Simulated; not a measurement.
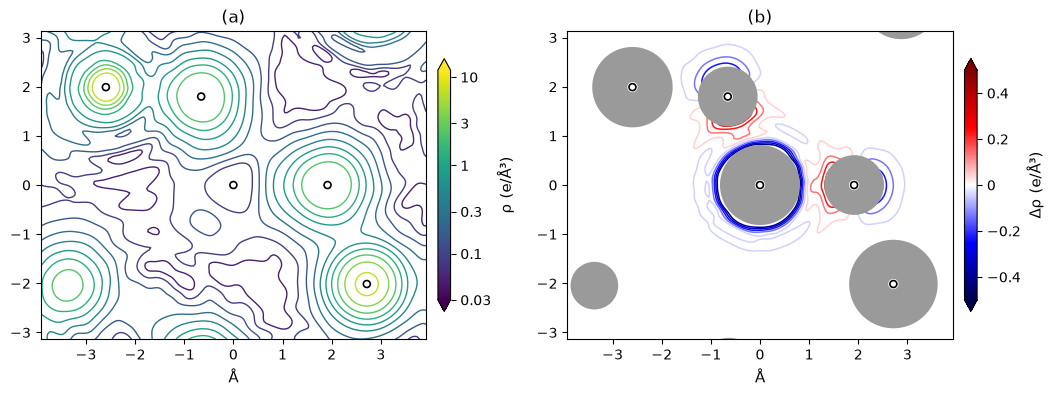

A point defect in InGa2N3, in a 48-site supercell (relaxed): (a) valence pseudo-density and (b) its difference from the perfect crystal, on a plane through the defect site (centre) and two of its neighbours; periodic copies of the defect may show near the edges. Circles mark nuclei; grey discs cover the cores in (b).

Host space group Cmc2_1; k mesh 2×2×2, Gaussian smearing of 0.05 eV; spin-polarised. The host cell comes from a database of computed structures, not from a measurement. Periodic copies of the defect are only 7.9 Å apart, so its states may overlap. The defect started at one place with small seeded moments; other sites and spin states weren't tried.

Level of theory: DFT PBE, scalar-relativistic, plane waves, PAW.

### Which defect is it: interstitial H, Al on a gallium site or a gallium vacancy?

Al on a gallium site: the site holds an atom whose density differs from that of its host twins. Counted by group, the number of valence electrons is unchanged (the map also holds the semicore shells that the PAW files keep).

Run times: 3.4 min (neutral defect) and 20 s (perfect supercell), on 8 threads of Arm Neoverse N1, with other jobs on the host.
